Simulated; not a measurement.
# Run report: PtTe2, single-point calculation

The run: single-point calculation of PtTe2 (P-3m1, 3 atoms in the cell). Method and program: DFT, r2SCAN, plane waves, PAW, no spin polarisation.

The structure derives from an entry of the Crystallography Open Database.

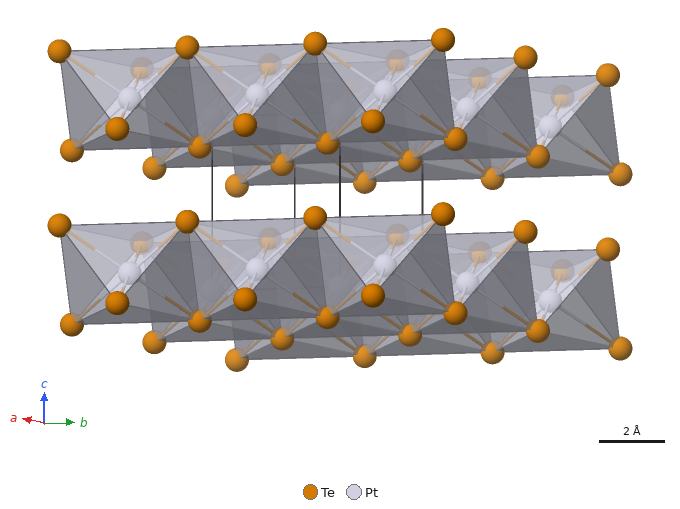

**Figure 1.** The input geometry (polyhedral view of the cell of the calculation, repeated 2 × 2 × 1, seen at an oblique angle; polyhedra are completed across the faces of the cell). An atom can appear more than once, as a periodic image.

Input file
```yaml
crystal:
  lattice:
    - [4.047593592765, 0.0, 0.0]
    - [-2.023796796383, 3.50531887553, 0.0]
    - [0.0, 0.0, 5.5283726435]
  atoms:
    - { symbol: Te, position: [0.3333333333333, 0.6666666666667, 0.246792164] }
    - { symbol: Te, position: [0.6666666666667, 0.3333333333333, 0.753207836] }
    - { symbol: Pt, position: [0.0, 0.0, 0.0] }
basis:
  ecutwfc: "550 eV"
  ecutrho_ratio: 8
kpoints:
  mp_grid: { grid: [10, 10, 6], shift: [0.5, 0.5, 0.5] }
hamiltonian:
  xc: r2scan
scf:
  occupations: { method: gaussian, width: 0.05 }
output:
  forces: true
  stress: true
  write_density: true
  write_potential: true
  elf: true
  volumetric_format: npy
```

Launched with:
```bash
dft run input.yaml --threads 4 --pin off --max-ram 7168MiB --backend cpu --events-out ev --progress --plain --runs-dir out
```

Log
```
Warning: crystal.symmetry: narrowed to the stabiliser of the k-point mesh — unitary ops 12 → 4; excluded 8 operations that carry a point of the 10×10×6 mesh (shift [0.5, 0.5, 0.5]) off the mesh (the run samples exactly the mesh kpoints.mp_grid names, as under crystal.symmetry.detect: false, and its converged state has the mesh's symmetry, not the crystal's; ε∞, the Born charges and the force constants of a linear response (`dielectric:` by the response, `phonons.method: dfpt`) are averaged over those of the crystal's operations that the state keeps within a tolerance, where `mesh_tensors`, `unaveraged_element` or `gamma_mean_max_change_ev_ang2` stands beside them; a row that `dielectric.field_direction` solves alone is averaged likewise, with nothing beside; a Γ-centred mesh of equal divisions is mapped onto itself by every operation and keeps the whole group, as does a half-shifted one under kpoints.further_shifts: images)
Engine: dft, x86_64-unknown-linux-gnu
Pseudopotentials: kind: paw
Pseudopotential: Te, paw, valence charge 16, recommended cutoff 500 eV (meta_gga), Te.paw
Pseudopotential: Pt, paw, valence charge 18, recommended cutoff 500 eV (meta_gga), Pt.paw
Functional definition: r2SCAN
  parameter k0 = 0.174
  parameter k1 = 0.065
  parameter a1 = 4.9479
  exchange = r2scan_x(k0 = k0, k1 = k1, a1 = a1)
  correlation = r2scan_c
Crystal: 3 atoms, lattice volume = 78.437 Å³
Basis set: ecut = 550 eV, 2307 PW (Γ), exchange–correlation on 180×180×240 points (64 copies of the dense FFT grid, shifted against one another)
Bands: 30, of which v1, the nominal top of the filled ones, is band 25 counted from 1 (24 counted from 0)
Symmetry: 4 space group operations
k-points: 165 of 600
Non-local potential: Te, projectors of the file, l = 0: 2, l = 1: 2, l = 2: 2, l = 3: 2
Non-local potential: Pt, projectors of the file, l = 0: 3, l = 1: 2, l = 2: 2, l = 3: 1
PAW form: soft (Blöchl's): semilocal exchange-correlation on the pseudo side does not see the compensation charge
PAW frozen core: Te, regenerated for the run's functional (the file was generated under x = pbe(κ = 0.804, μ = 0.2195149727645171), c = pbe(β = 0.06672455060314922))
PAW frozen core: Pt, regenerated for the run's functional (the file was generated under x = pbe(κ = 0.804, μ = 0.2195149727645171), c = pbe(β = 0.06672455060314922))
PAW one-centre angular grid: Te, 590 points (default); XC on 160 Gauss nodes
PAW one-centre angular grid: Pt, 590 points (default); XC on 160 Gauss nodes
Initial density: superposition of atomic densities (neutral atoms: chi_scale 0, normalization atom), corrected by the library's trained network
Initial wavefunctions: pseudopotential atomic-orbital guess
Functional: x = r2scan, c = r2scan; τ floored in thin density (d = 2e-4 eV/Å³)
SCF iter   1: F=—  HF=-26527.700693 eV  |F-HF|=—  |Δ(HF+E_count)|=         —  Δρ=6.25e-3  dr2=4.60e-2  dr2_τ=3.51e-2  ethr=1.77e-3  ⟨swp⟩=6.4  Hψ=21761  notcnv=0
preconditioner: auto → LDOS  [metal: Δε(μ)=0.019 eV  Ē_g=9.301 eV  σ=0.050 eV  W_gap=0.22  n_scr=22 (ndim 8)  ℏωp=19.7 eV  f_vac=0.024  D(μ)=1.18/eV (n_scr^D=2)  β→1.0]
SCF iter   2: F=—  HF=-26527.725451 eV  |F-HF|=—  |Δ(HF+E_count)|=   2.48e-2  Δρ=4.20e-3  dr2=2.05e-2  dr2_τ=5.44e-3  ethr=9.21e-5  ⟨swp⟩=2.5  Hψ=8855  notcnv=0  defer=132
SCF iter   3: F=—  HF=-26527.722022 eV  |F-HF|=—  |Δ(HF+E_count)|=   3.43e-3  Δρ=6.07e-4  dr2=1.89e-4  dr2_τ=3.07e-5  ethr=4.11e-5  ⟨swp⟩=2.0  Hψ=6636  notcnv=0  defer=132
SCF iter   4: F=—  HF=-26527.722121 eV  |F-HF|=—  |Δ(HF+E_count)|=   9.98e-5  Δρ=1.78e-4  dr2=3.18e-5  dr2_τ=1.65e-6  ethr=3.78e-7  ⟨swp⟩=2.0  Hψ=8307  notcnv=0  defer=132
SCF iter   5: F=—  HF=-26527.722109 eV  |F-HF|=—  |Δ(HF+E_count)|=   1.19e-5  Δρ=7.96e-5  dr2=6.69e-6  dr2_τ=4.08e-7  ethr=6.36e-8  ⟨swp⟩=2.0  Hψ=8284  notcnv=0  defer=132
SCF iter   6: F=-26527.722108 eV  HF=-26527.722108 eV  |F-HF|=9.75e-8  |Δ(HF+E_count)|=   1.82e-6  Δρ=1.21e-5  dr2=6.94e-8  dr2_τ=6.61e-9  ethr=2.00e-10  ⟨swp⟩=12.3  Hψ=41984  notcnv=0
SCF 1 converged in 6 iterations: F = -26527.722108 eV  dr2 = 6.94e-8
  greatest PAW one-centre occupation: 1.000 electrons in one spin orbital (limit 2), on the Pt atom at site 2 (counted from 0), in its partial waves of l = 0
SCF converged after 6 iterations
Free energy (F): -26527.722108 eV
Harris-Foulkes:  -26527.722108 eV  (|F-HF|=9.75e-8)
Internal energy: -26527.720653 eV  (E = F + TS)
E sigma→0 (E₀):  -26527.721380 eV
Entropy (-TS):   -0.001455 eV (-0.485 meV/atom)
Fermi energy:    12.542113 eV
--- Per-component energies (eV) ---
  E_band       = -798.228541
  E_kinetic    = 998.920641
  E_local      = -4877.628948  (includes V_loc(G=0)·N_el)
  E_nonlocal   = -419.880824
  E_hartree    = 2554.162766
  E_xc         = -480.992009
  E_vxc        = -561.993980  (∫ρ·V_xc dr)
  E_paw        = -18853.202525  (= ΣΔE_a)
  E_vpaw       = -1081.389880  (= ΣTr[D̂ρ^β])
  E_aug_tail   = 0.000010  (compensation charges beyond the density's cutoff)
  E_vtau       = 35.421329  (kinetic-family band-sum trace: ∫τ·v_τ [+ j·A + Jᵃ·Aᵃ] dr)
  E_ewald      = -5449.437980
  E_core_change = 0.338216  (= ΣΔE_core)
  E_smearing   = -0.001455  (= −TS)
  E_closure    = 0.000000  (closes the sum)
  Σ components = -26527.722108   (vs F -26527.722108, Δ=0.00e0)
--- Forces (eV/Å), atoms counted from 1 ---
  atom   1  Te    -0.00600381     0.00346630     0.02411550
  atom   2  Te     0.00600381    -0.00346630    -0.02411550
  atom   3  Pt     0.00000000     0.00000000     0.00000000
  max |Σ_I F_I| component: 3.47e-18 eV/Å
--- Stress (GPa, compression-positive) ---
       -0.038796       0.000601       0.004182
        0.000601      -0.038102      -0.002414
        0.004181      -0.002414      -0.054711
  P = ⅓ Tr σ = -0.0439 GPa (-0.439 kbar)
--- Band table (eV; the first three rows and the last of 165) ---
  k-point 0: bands = ["-88.8689", "-42.5095", "-42.5084", "-42.4234", "-25.9580", "-25.9562", "-25.9491", "-25.9485", "-25.9465", "-25.9451", "-25.9410", "-25.9403", "-25.9360", "-25.9348", "-1.6601", "1.1643", "5.9050", "6.6313", "6.6566", "8.4346", "8.4499", "9.5328", "11.3499", "11.7174", "13.0435", "13.8036", "13.9409", "16.5374", "17.4081", "18.5857"]
  k-point 1: bands = ["-88.8689", "-42.5095", "-42.5084", "-42.4234", "-25.9568", "-25.9550", "-25.9496", "-25.9485", "-25.9471", "-25.9457", "-25.9410", "-25.9404", "-25.9363", "-25.9349", "-1.4670", "0.6710", "6.3707", "6.6577", "6.8791", "8.4147", "8.4408", "9.6414", "11.0725", "11.6284", "12.6548", "13.5206", "14.3151", "16.7881", "17.3822", "18.7035"]
  k-point 2: bands = ["-88.8689", "-42.5095", "-42.5084", "-42.4234", "-25.9551", "-25.9539", "-25.9501", "-25.9488", "-25.9478", "-25.9465", "-25.9410", "-25.9405", "-25.9364", "-25.9353", "-1.1806", "0.1357", "6.5371", "6.6814", "7.4304", "8.4054", "8.4234", "9.9618", "10.6014", "11.4528", "12.0330", "13.8414", "14.3741", "17.1647", "17.3614", "18.5478"]
  k-point 164: bands = ["-88.8689", "-42.5128", "-42.5091", "-42.4232", "-25.9581", "-25.9543", "-25.9497", "-25.9474", "-25.9470", "-25.9437", "-25.9407", "-25.9370", "-25.9354", "-25.9341", "0.0441", "0.4532", "5.7229", "7.1628", "7.5663", "8.1013", "8.6586", "8.8989", "9.2675", "9.3947", "9.4736", "13.1573", "14.6903", "16.2571", "17.6951", "18.9702"]
```

File rho_z.tsv
```
# z_ang	rho[e/angstrom^3]
# format = dft-planar-average/11
# lattice	4.047593593	0.000000000	0.000000000
# lattice	-2.023796796	3.505318876	0.000000000
# lattice	0.000000000	0.000000000	5.528372644
# sites	3
# site	52	-0.000000000	2.336879250	1.364359048
# site	52	2.023796796	1.168439625	4.164013595
# site	78	0.000000000	0.000000000	0.000000000
0.000000	1.205273e0
0.092140	1.182538e0
0.184279	1.118436e0
0.276419	1.023209e0
0.368558	9.096853e-1
0.460698	7.907584e-1
0.552837	6.814850e-1
0.644977	6.013142e-1
0.737116	5.693795e-1
0.829256	5.958526e-1
0.921395	6.762441e-1
1.013535	7.916759e-1
1.105675	9.156525e-1
1.197814	1.021344e0
1.289954	1.085264e0
1.382093	1.091789e0
1.474233	1.036724e0
1.566372	9.279829e-1
1.658512	7.832625e-1
1.750651	6.253864e-1
1.842791	4.768232e-1
1.934930	3.543959e-1
2.027070	2.655692e-1
2.119210	2.076245e-1
2.211349	1.710232e-1
2.303489	1.455072e-1
2.395628	1.254563e-1
2.487768	1.099379e-1
2.579907	9.899069e-2
2.672047	9.248198e-2
2.764186	9.032941e-2
2.856326	9.248198e-2
2.948465	9.899069e-2
3.040605	1.099379e-1
3.132744	1.254563e-1
3.224884	1.455072e-1
3.317024	1.710232e-1
3.409163	2.076245e-1
3.501303	2.655692e-1
3.593442	3.543959e-1
3.685582	4.768232e-1
3.777721	6.253864e-1
3.869861	7.832625e-1
3.962000	9.279829e-1
4.054140	1.036724e0
4.146279	1.091789e0
4.238419	1.085264e0
4.330559	1.021344e0
4.422698	9.156525e-1
4.514838	7.916759e-1
4.606977	6.762441e-1
4.699117	5.958526e-1
4.791256	5.693795e-1
4.883396	6.013142e-1
4.975535	6.814850e-1
5.067675	7.907584e-1
5.159814	9.096853e-1
5.251954	1.023209e0
5.344094	1.118436e0
5.436233	1.182538e0
```

File v_z.tsv
```
# z_ang	v_es[eV]	v_tot[eV]
# format = dft-planar-average/11
# xc	r2scan
# density_cutoff_ev	4400
# datasets	Te=:simpson_from_first_knot:soft:shift=0	Pt=:simpson_from_first_knot:soft:shift=0
# lattice	4.047593593	0.000000000	0.000000000
# lattice	-2.023796796	3.505318876	0.000000000
# lattice	0.000000000	0.000000000	5.528372644
# sites	3
# site	52	-0.000000000	2.336879250	1.364359048
# site	52	2.023796796	1.168439625	4.164013595
# site	78	0.000000000	0.000000000	0.000000000
0.000000	1.145967e0	-1.270810e1
0.092140	1.244976e0	-1.258080e1
0.184279	1.529779e0	-1.221095e1
0.276419	1.931558e0	-1.170026e1
0.368558	2.377592e0	-1.110074e1
0.460698	2.895227e0	-1.039548e1
0.552837	3.584364e0	-9.484290e0
0.644977	4.523129e0	-8.331873e0
0.737116	5.706750e0	-6.946922e0
0.829256	7.048130e0	-5.452104e0
0.921395	8.424729e0	-3.967171e0
1.013535	9.734156e0	-2.517805e0
1.105675	1.091398e1	-1.188926e0
1.197814	1.189349e1	-4.393441e-2
1.289954	1.256455e1	8.087315e-1
1.382093	1.284587e1	1.289436e0
1.474233	1.273079e1	1.410888e0
1.566372	1.229630e1	1.256183e0
1.658512	1.168480e1	9.592085e-1
1.750651	1.106663e1	6.833627e-1
1.842791	1.060103e1	5.837189e-1
1.934930	1.040809e1	8.009560e-1
2.027070	1.055439e1	1.344495e0
2.119210	1.104348e1	2.220856e0
2.211349	1.180582e1	3.388615e0
2.303489	1.269668e1	4.669811e0
2.395628	1.352924e1	5.824986e0
2.487768	1.415453e1	6.679323e0
2.579907	1.454353e1	7.220033e0
2.672047	1.475617e1	7.532737e0
2.764186	1.482613e1	7.643526e0
2.856326	1.475617e1	7.532737e0
2.948465	1.454353e1	7.220033e0
3.040605	1.415453e1	6.679323e0
3.132744	1.352924e1	5.824986e0
3.224884	1.269668e1	4.669811e0
3.317024	1.180582e1	3.388615e0
3.409163	1.104348e1	2.220856e0
3.501303	1.055439e1	1.344495e0
3.593442	1.040809e1	8.009560e-1
3.685582	1.060103e1	5.837189e-1
3.777721	1.106663e1	6.833627e-1
3.869861	1.168480e1	9.592085e-1
3.962000	1.229630e1	1.256183e0
4.054140	1.273079e1	1.410888e0
4.146279	1.284587e1	1.289436e0
4.238419	1.256455e1	8.087315e-1
4.330559	1.189349e1	-4.393441e-2
4.422698	1.091398e1	-1.188926e0
4.514838	9.734156e0	-2.517805e0
4.606977	8.424729e0	-3.967171e0
4.699117	7.048130e0	-5.452104e0
4.791256	5.706750e0	-6.946922e0
4.883396	4.523129e0	-8.331873e0
4.975535	3.584364e0	-9.484290e0
5.067675	2.895227e0	-1.039548e1
5.159814	2.377592e0	-1.110074e1
5.251954	1.931558e0	-1.170026e1
5.344094	1.529779e0	-1.221095e1
5.436233	1.244976e0	-1.258080e1
```

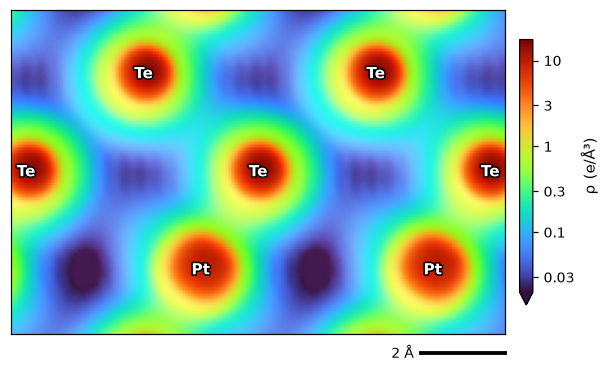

**Figure 2.** Valence electron density on the (110) plane of the conventional cell. Atoms in the plane: Te and Pt. Te–Pt (2.71 Å): the density is about 0.48 e/Å³ at the midpoint. Away from the nuclei the density in this plane falls to 0.02 e/Å³ at its lowest. The fields are those of the smooth PAW valence density.

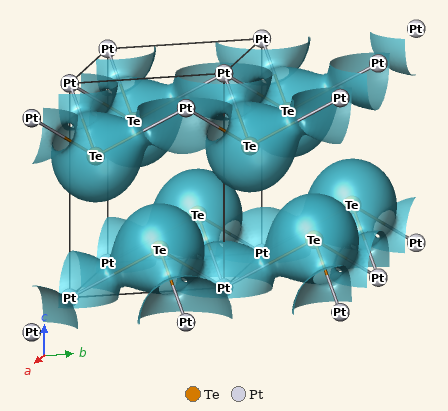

**Figure 3.** Isosurface of the valence electron density at 0.4 e/Å³ (cyan), seen slightly off an axis. Sticks mark near contacts. The outline is the cell set on symmetry axes. At this value the density is joined into sheets; it holds about 85 % of the electrons treated as valence (semicore included). On the grid the lowest density along these lines, outside the cores, is 0.48 e/Å³ (Te–Pt, 2.71 Å).

Summary

| quantity | value |
| --- | --- |
| outcome | converged |
| space group (tolerance 0.01 Å) | P-3m1 (164) |
| electrons treated | 50 |
| free energy | −26527.7221 eV |
| Fermi energy | 12.542 eV |
| pressure | −0.04 GPa |
| largest force (length of the vector) | 0.025 eV/Å |
| hardware | 4 threads of AMD EPYC (Zen 5), 32 GiB of memory available, shared host |
| wall time | 5 s (CPU time 19 s) |
| peak memory | 1.3 GiB |

Settings chosen away from the usual ones: basis.ecutrho_ratio = 8, kpoints.mp_grid.shift = [0.5, 0.5, 0.5], basis.ecutwfc = "550 eV". The program warns: the k-point mesh lowers the symmetry that the run can use. Spin–orbit coupling is left out, which matters for Pt.
